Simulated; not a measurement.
## Electronic structure of CsOs2O6 in real space

Input file:

```
crystal:
  lattice:
    - [0.0, 5.1217317123, 5.1217317123]
    - [5.1217317123, 0.0, 5.1217317123]
    - [5.1217317123, 5.1217317123, 0.0]
  atoms:
    - { symbol: Cs, position: [0.25, 0.25, 0.25] }
    - { symbol: Cs, position: [0.0, 0.0, 0.0] }
    - { symbol: Os, position: [0.125, 0.625, 0.625] }
    - { symbol: Os, position: [0.625, 0.625, 0.125] }
    - { symbol: Os, position: [0.625, 0.625, 0.625] }
    - { symbol: Os, position: [0.625, 0.125, 0.625] }
    - { symbol: O, position: [0.3115544845, 0.6884455155, 0.6884455155] }
    - { symbol: O, position: [0.5615544845, 0.9384455155, 0.9384455155] }
    - { symbol: O, position: [0.6884455155, 0.6884455155, 0.3115544845] }
    - { symbol: O, position: [0.6884455155, 0.3115544845, 0.3115544845] }
    - { symbol: O, position: [0.9384455155, 0.5615544845, 0.9384455155] }
    - { symbol: O, position: [0.5615544845, 0.5615544845, 0.9384455155] }
    - { symbol: O, position: [0.9384455155, 0.9384455155, 0.5615544845] }
    - { symbol: O, position: [0.9384455155, 0.5615544845, 0.5615544845] }
    - { symbol: O, position: [0.3115544845, 0.6884455155, 0.3115544845] }
    - { symbol: O, position: [0.6884455155, 0.3115544845, 0.6884455155] }
    - { symbol: O, position: [0.5615544845, 0.9384455155, 0.5615544845] }
    - { symbol: O, position: [0.3115544845, 0.3115544845, 0.6884455155] }
basis:
  ecutwfc: 420
kpoints:
  mp_grid: { grid: [6, 6, 6] }
hamiltonian:
  xc: pbesol
scf:
  occupations: { method: gaussian, width: 0.1 }
output:
  forces: true
  stress: true
  eigenvalues: true
  write_density: true
  write_potential: true
  elf: true
  volumetric_format: npy
relax:
  adjacent_minimum: "off"
  f_tol: 0.005
  max_steps: 50
  cell: { stress_tol: 0.05 }
```

Launched as:

```sh
dft run input.yaml --threads 4 --pin off --max-ram 10240MiB --backend cpu --events-out ev --progress --plain --runs-dir out
```

Below, planes, directions and counts refer to the conventional cell (a = 10.13 Å, b = 10.13 Å, c = 10.13 Å, α = 90.00°, β = 90.00°, γ = 90.00°).

The fields are those of the relaxed geometry.

Space group Fd-3m; a cell that goes back to a database of computed crystals (as listed there, or changed since), not necessarily the ambient phase; computed without spin polarisation.

All numbers below come from DFT PBEsol, scalar-relativistic, plane waves, PAW.

Core electrons are frozen (PAW), and the valence fields are smoothed inside the atomic spheres.

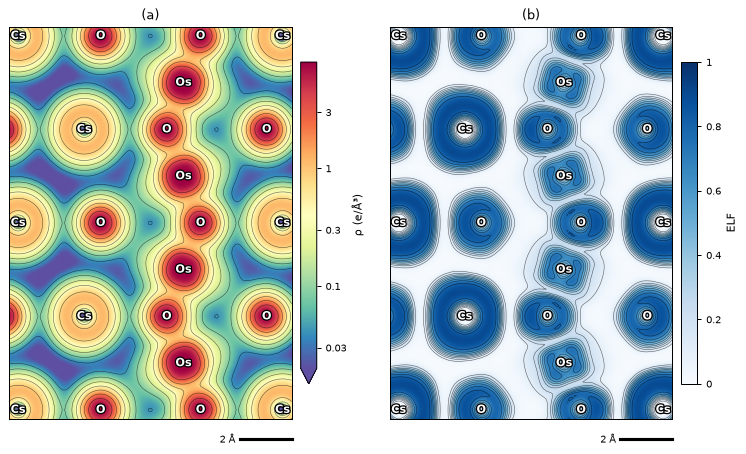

Figure 1. (a) valence charge density (pseudo); (b) ELF on the (101) plane of the conventional cell.

Describe what can be read from this map.

Answer.
- Atoms in the plane: Cs, Os and O.
- Os–O (1.90 Å): ρ at the midpoint is about 1.1 e/Å³; the ELF peaks at about 0.80 in the valence shell of O, 0.6 Å from its nucleus, and drops to about 0.20 between the two atoms (no shared electron pair shows on this line).
- Cs–O (3.15 Å): ρ is about 0.11 e/Å³ halfway, with its minimum of 0.09 e/Å³ about 1.7 Å from Cs; the ELF is about 0.10 at the midpoint; no localised pair shows between them.
- Cs–O (3.64 Å): the density is about 0.04 e/Å³ at the midpoint, with its minimum of 0.03 e/Å³ about 2.0 Å from Cs; the ELF is about 0 at the midpoint: no localised pair shows between them.
- Between the atoms the lowest density in this plane is 0.01 e/Å³.
- The features right at Cs and Os lie inside the PAW spheres, where the map follows smoothed inner orbitals and isn't to be read closely.

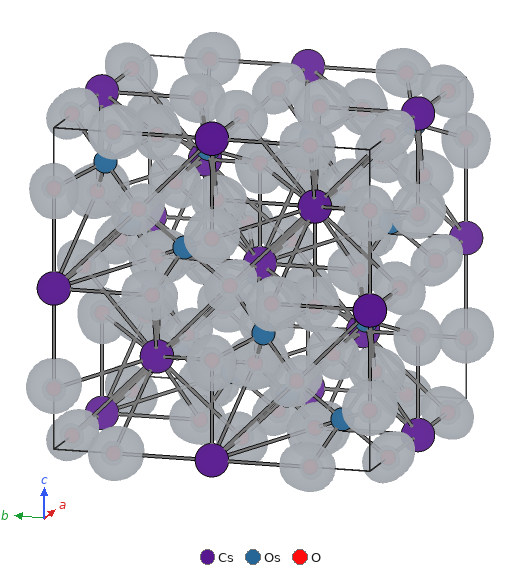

Figure 2. Isosurface of the ELF at 0.7 (grey), seen at an oblique angle. Core shells and regions of very low density are left out. Sticks mark near contacts.

Describe the localisation domains.

Answer. The ELF exceeds this value in 48 regions wrapped around O (the valence shell of each), counted in one cell of 72 atoms. Regions shared between cells count once.

Does the calculation make it a metal, or give it a gap?

Answer. It has no gap at the Fermi level in this calculation; for some compounds with open d or f shells that is a failure of the functional, or of the magnetic order tried, and not a property.

Cost: the PBEsol cell relaxation behind this (18 atoms in its input) took 80 s of wall time on 4 threads of Intel Xeon at 2.7 GHz, with a peak memory of 1.1 GiB. The host was shared, and the program was a development build.
